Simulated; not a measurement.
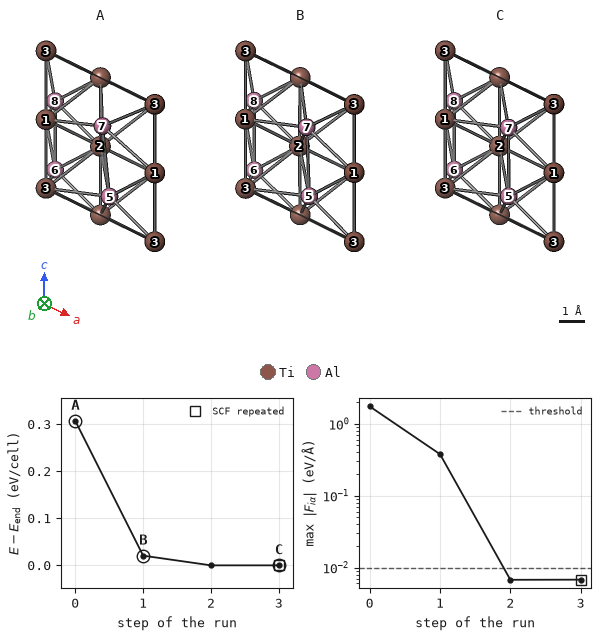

Frames of a relaxation of crystalline TiAl (set up in P1), marked on the history of the run. The picture is a ball-and-stick view of the cell of the calculation, seen along the b axis.

All numbers below come from DFT PBEsol, scalar-relativistic, plane waves, PAW. (plane-wave cutoff 420 eV; k-point mesh 8 × 8 × 8; occupations gaussian; smearing width 0.15 eV; no spin polarisation; atoms relaxed in a fixed cell; force threshold 0.01 eV/Å; at most 80 steps)

Question: Describe the path.

Answer: The atom that moves furthest is an Al atom (0.26 Å roughly along [3 1 1]). Largest moves by element: Al 0.26 Å, Ti 0.04 Å. The lattice vectors keep their values. Some distances before and after: Al–Ti 2.544 → 2.834 Å, Al–Ti 3.097 → 2.836 Å, Al–Ti 3.049 → 2.835 Å, Al–Al 3.061 → 2.848 Å. Within 0.06 Å the space group is P1 at the start and P-6m2 at the end; at a tighter tolerance it can be lower. The energy falls by 0.307 eV per cell of the calculation in 2 accepted moves (3 points after the start). Largest force component: 1.7 eV/Å at the start, 0.0068 eV/Å at the end. 1 step only repeated the SCF at the same geometry. From step 0 to 1: an Al atom moves most (0.20 Å), energy −0.287 eV per cell of the calculation. From step 1 to 3: an Al atom moves most (0.08 Å), energy −20.6 meV per cell of the calculation.

```json
{"step": "0", "E − E(0), meV/atom": "0.00", "largest force component, eV/Å": "1.7495", "note": ""}
{"step": "1", "E − E(0), meV/atom": "-35.83", "largest force component, eV/Å": "0.3783", "note": ""}
{"step": "2", "E − E(0), meV/atom": "-38.41", "largest force component, eV/Å": "0.0068", "note": ""}
{"step": "3", "E − E(0), meV/atom": "-38.41", "largest force component, eV/Å": "0.0068", "note": "same geometry, SCF repeated"}
```

Cost: the PBEsol relaxation behind this (8 atoms in its input) took 4.8 min (wall time) on 2 threads of Arm Neoverse V1, with a peak memory of 1.1 GiB. The command was `dft run input.yaml --threads 2 --pin off --max-ram 5120MiB --backend cpu --events-out ev --progress --plain --runs-dir out`. The host was shared, and the program was a development build.
